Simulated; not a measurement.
Given this structure:

```yaml
crystal:
  lattice:
    - [5.04405, 0.00000, 0.00000]
    - [-2.52202, 4.36827, 0.00000]
    - [0.00000, 0.00000, 12.33079]
  atoms:
    - { symbol: Ni, position: [0.49737, 0.50263, 0.75000] }
    - { symbol: Ni, position: [0.49737, 0.99474, 0.75000] }
    - { symbol: Al, position: [0.00000, 0.00000, 0.75000] }
    - { symbol: Al, position: [0.66667, 0.33333, 0.91672] }
    - { symbol: Al, position: [0.33333, 0.66667, 0.08328] }
    - { symbol: Ni, position: [0.83429, 0.16571, 0.08315] }
    - { symbol: Ni, position: [0.16571, 0.83429, 0.91685] }
    - { symbol: Ni, position: [0.16571, 0.33143, 0.91685] }
    - { symbol: Ni, position: [0.83429, 0.66857, 0.08315] }
    - { symbol: Ni, position: [0.00526, 0.50263, 0.75000] }
    - { symbol: Ni, position: [0.66857, 0.83429, 0.91685] }
    - { symbol: Ni, position: [0.33143, 0.16571, 0.08315] }
    - { symbol: Al, position: [0.66667, 0.33333, 0.58328] }
    - { symbol: Al, position: [0.33333, 0.66667, 0.41672] }
    - { symbol: Ni, position: [0.50263, 0.49737, 0.25000] }
    - { symbol: Ni, position: [0.83429, 0.16571, 0.41685] }
    - { symbol: Ni, position: [0.16571, 0.83429, 0.58315] }
    - { symbol: Ni, position: [0.50263, 0.00526, 0.25000] }
    - { symbol: Ni, position: [0.16571, 0.33143, 0.58315] }
    - { symbol: Ni, position: [0.83429, 0.66857, 0.41685] }
    - { symbol: Ni, position: [0.66857, 0.83429, 0.58315] }
    - { symbol: Ni, position: [0.33143, 0.16571, 0.41685] }
    - { symbol: Al, position: [0.00000, 0.00000, 0.25000] }
    - { symbol: Ni, position: [0.99474, 0.49737, 0.25000] }
```

Characterise the structure given above.

The formula is AlNi3. It is primitive hexagonal, space group P6_3/mmc (No. 194). Counting shared atoms by their share gives 6 Al, 18 Ni, or 24 atoms. About every Ni there are eight Ni and four Al (2.48 to 2.56 Å to Ni, 2.52 to 2.53 Å to Al). Each Al atom is coordinated by twelve Ni at 2.52 to 2.53 Å. The bonds build a three-dimensional framework.

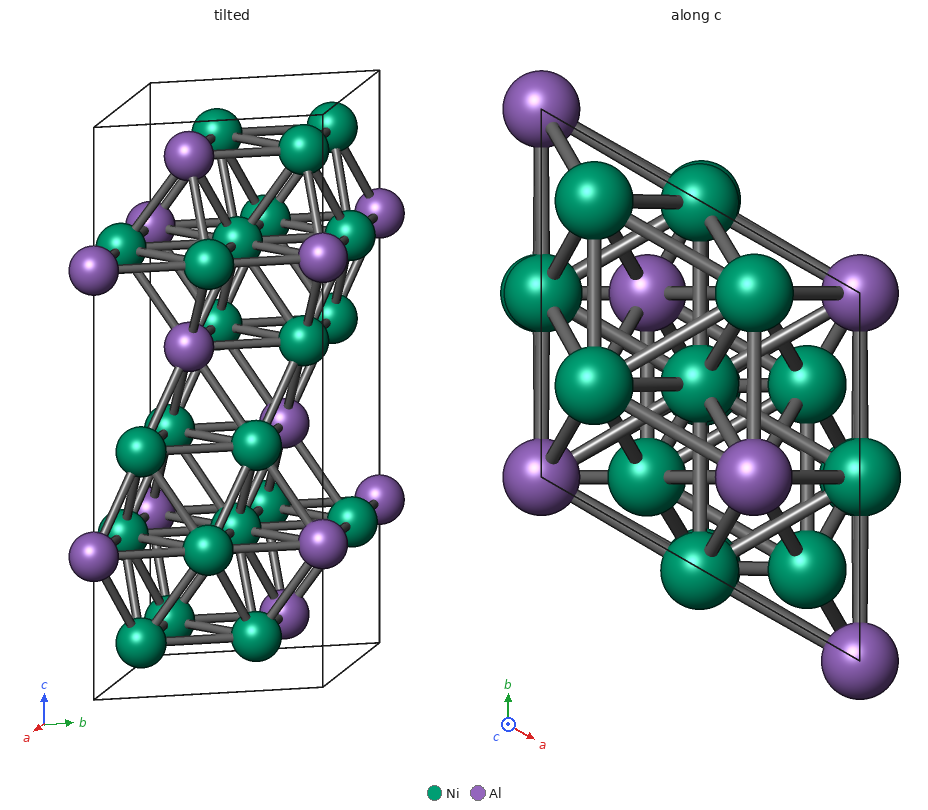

Crystal structure, ball-and-stick style, seen slightly off an axis and along the c axis. The conventional unit cell is outlined; an atom on or near a face, edge or corner is repeated at each equivalent position. Colours: aluminium purple, nickel teal.

It derives from a structure listed in the Materials Project. Relaxation method: unnamed code, DFT PBE, scalar-relativistic, plane waves, PAW.

Cost: a run of the PBE cell relaxation behind this (24 atoms in its input) took 3.9 min (wall time) on 4 threads of Intel Xeon 6975P-C (Granite Rapids), with a peak memory of 3.5 GiB. The command was `dft run input.yaml --threads 4 --pin off --max-ram 11264MiB --backend cpu --events-out ev --progress --plain --runs-dir out`. The host was shared with other jobs. The program was a development build.
